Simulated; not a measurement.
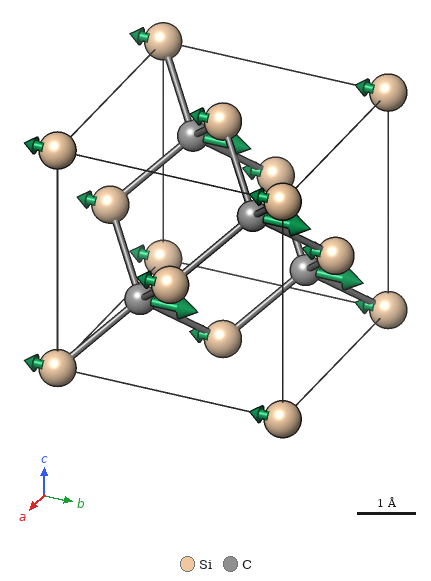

The lowest optical mode of solid SiC, space group F-43m (No. 216), at the zone centre. The green arrows give the relative displacements of the atoms. A ball-and-stick model of the conventional cell (4 times the calculation's cell), seen from a free direction. Lengths and directions refer to the drawn axes.

Level of theory: DFT PBEsol, scalar-relativistic, plane waves, PAW. Settings: plane-wave cutoff 420 eV; k-point mesh 10 × 10 × 10; occupations fixed; no spin polarisation.

Frequencies are those without the non-analytic (LO–TO) term.

**Is the structure stable against all modes at this point?**

Yes: this softest mode has a real frequency, and so have all others here. That speaks for this wave vector alone: the rest of the zone isn't judged here. This is the T₂ mode (triply degenerate; one member of the set is drawn) at 787 cm⁻¹, the only optical level, infrared- and Raman-active by symmetry. The C sublattice moves against the Si sublattice, along b; the kinetic energy is shared as C 70 %, Si 30 %. Its infrared intensity is 61 (D/Å)²/amu for the set. The value is the transverse one; the longitudinal partner lies at 957 cm⁻¹.

Cost: the PBEsol phonon run behind this took 93 s (wall time) on one thread of Arm Neoverse V2, with a peak memory of 0.67 GiB. Launch command: `dft run input.yaml --threads 1 --pin off --max-ram 4096MiB --backend cpu --events-out ev --progress --plain --runs-dir out`. The host was shared, and the program was a development build.
